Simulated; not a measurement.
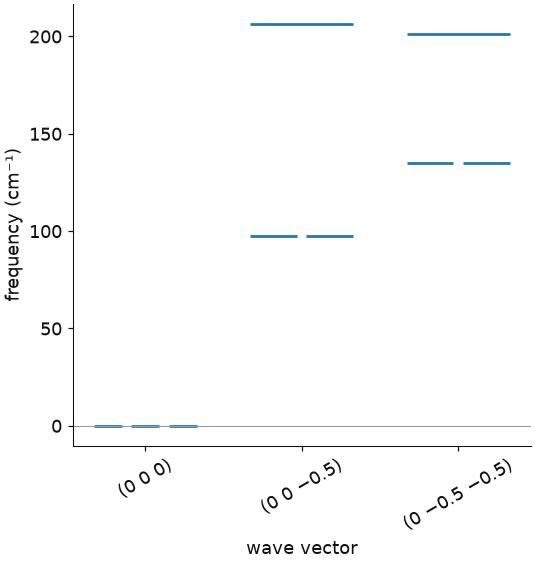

Phonon frequencies at several wave vectors (in fractions of the reciprocal vectors of the given cell) for Pt, space group Fm-3m (No. 225). Imaginary frequencies are drawn as negative.

No frequency is imaginary, so the structure is stable to these displacements at the wave vectors computed. The highest mode among the wave vectors computed lies at 206.5 cm⁻¹, at (0 0 −0.5).

Computed with an electronic-structure code: harmonic phonon frequencies at the irreducible points of a q mesh with atoms at rest in the given cell, q in fractions of the reciprocal cell vectors, no long-range term at q = 0, imaginary frequencies are negative, the first points where there are many; plane waves with PAW datasets. Level: PBEsol, no spin polarisation.

- wave cutoff: 420 eV
- k mesh: 20×20×20
- occupations: Fermi–Dirac
- smearing width: 0.15 eV
- volume relative to the relaxed cell: 0.98
- phonon method: linear response
- q mesh: 2×2×2

Structure:
```
CELL_PARAMETERS angstrom
0.00000 1.94774 1.94774
1.94774 0.00000 1.94774
1.94774 1.94774 0.00000
ATOMIC_POSITIONS crystal
Pt 0.00000 0.00000 0.00000
```

Keep in mind: metal sensitive to the k mesh.

Input of the run:
```
crystal:
  lattice:
    - [0.0, 1.9477393959, 1.9477393959]
    - [1.9477393959, 0.0, 1.9477393959]
    - [1.9477393959, 1.9477393959, 0.0]
  atoms:
    - { symbol: Pt, position: [0.0, 0.0, 0.0] }
basis:
  ecutwfc: 420
kpoints:
  mp_grid: { grid: [20, 20, 20] }
hamiltonian:
  xc: pbesol
scf:
  occupations: { method: fermi_dirac, width: 0.15 }
output:
  eigenvalues: true
phonons:
  method: dfpt
  eigenvectors: true
  qmesh: [2, 2, 2]
  temperatures: { t_max: 1000, t_step: 100 }
  qpath:
    path:
      - [[0.0, 0.0, 0.0], [0.5, 0.0, 0.5], [0.625, 0.25, 0.625]]
      - [[0.375, 0.375, 0.75], [0.0, 0.0, 0.0], [0.5, 0.5, 0.5], [0.5, 0.25, 0.75], [0.5, 0.0, 0.5]]
    npoints: 8
```

Launched with:
```bash
dft run input.yaml --threads 1 --pin off --max-ram 3072MiB --backend cpu --events-out ev --progress --plain --runs-dir out
```

Time and hardware: the PBEsol phonon run behind this took 70 s on one thread of Intel Xeon Platinum 8488C (Sapphire Rapids), with a peak memory of 1.3 GiB. The host was shared, so the time is rough. The program was a development build.
